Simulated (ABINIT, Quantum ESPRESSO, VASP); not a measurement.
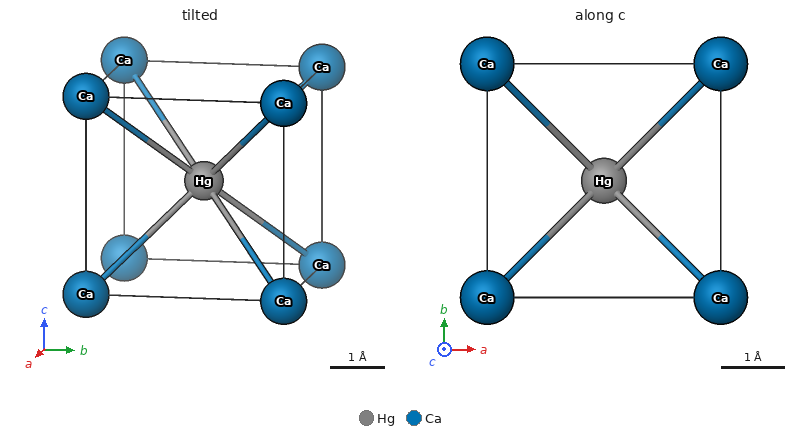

CaHg, caesium chloride (CsCl, B2) type, space group Pm-3m (No. 221), a = 3.755 Å, b = 3.755 Å, c = 3.755 Å, α = 90.00°, β = 90.00°, γ = 90.00° (26.47 Å³/atom). Crystal structure, ball-and-stick style, seen slightly off an axis and along the c axis. The frame is the conventional unit cell; atoms at its boundary are shown with their periodic copies. The cell is a structure listed in the Materials Project. It needn't be the stable form of this composition.

The cell was scaled uniformly, at fixed shape and fractional positions, in three programs or potential sets. Alike in all runs: functional PBE; k mesh 7 × 7 × 7 on the run's cell of 2 atoms; occupations fermi-dirac, width 0.05 eV; no spin polarisation; no spin-orbit coupling.

Energies from Quantum ESPRESSO (SSSP 1.3 efficiency):

```tsv
volume (Å³/atom)	E − E(lowest point) (meV/atom)
24.878	30.97
25.407	18.34
25.936	9.29
26.465	3.43
26.995	0.43
27.524	0.00
28.053	1.84
```

### What equilibrium volume and bulk modulus do these points give?

V0 = 27.35 Å³/atom (a0 = 3.796 Å), B0 = 37.1 GPa and B0′ = 4.7. V0 lies 3.4 % above the volume of the cell as given.

The same fit in all programs:

| program | V0 (Å³/atom) | a0 (Å) | B0 (GPa) | B0′ |
| --- | --- | --- | --- | --- |
| Quantum ESPRESSO (SSSP 1.3 efficiency) | 27.35 | 3.796 | 37.1 | 4.7 |
| VASP (PBE potentials, release 64 Hg, Ca_sv) | ? | ? | ? | ? |
| ABINIT (JTH PAW PBE v2.0) | 27.41 | 3.799 | 36.0 | 5.0 |

### What does VASP (PBE potentials, release 64 Hg, Ca_sv) give?

V0 = 27.51 Å³/atom, a0 = 3.803 Å, B0 = 36.8 GPa and B0′ = 4.8. The other rows span 27.35 to 27.41 Å³/atom and 36.0 to 37.1 GPa.

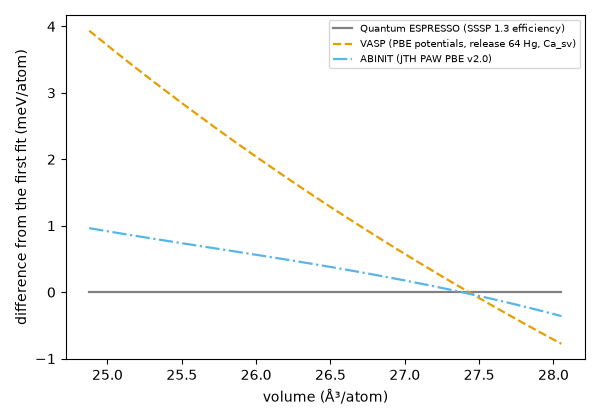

Each fitted curve, counted from its own minimum, less that of Quantum ESPRESSO (SSSP 1.3 efficiency). With one functional throughout, the spread comes from potentials, basis sets and numerical settings; B0′ is uncertain by a few tenths over so narrow a range.

Wall-clock times with 2 atoms in the input: PBE equation of state in Quantum ESPRESSO, 2.5 min on one thread of Arm Neoverse V2. The times give a sense of scale. The hosts were shared, so the times are rough. The version of Quantum ESPRESSO was 7.5.
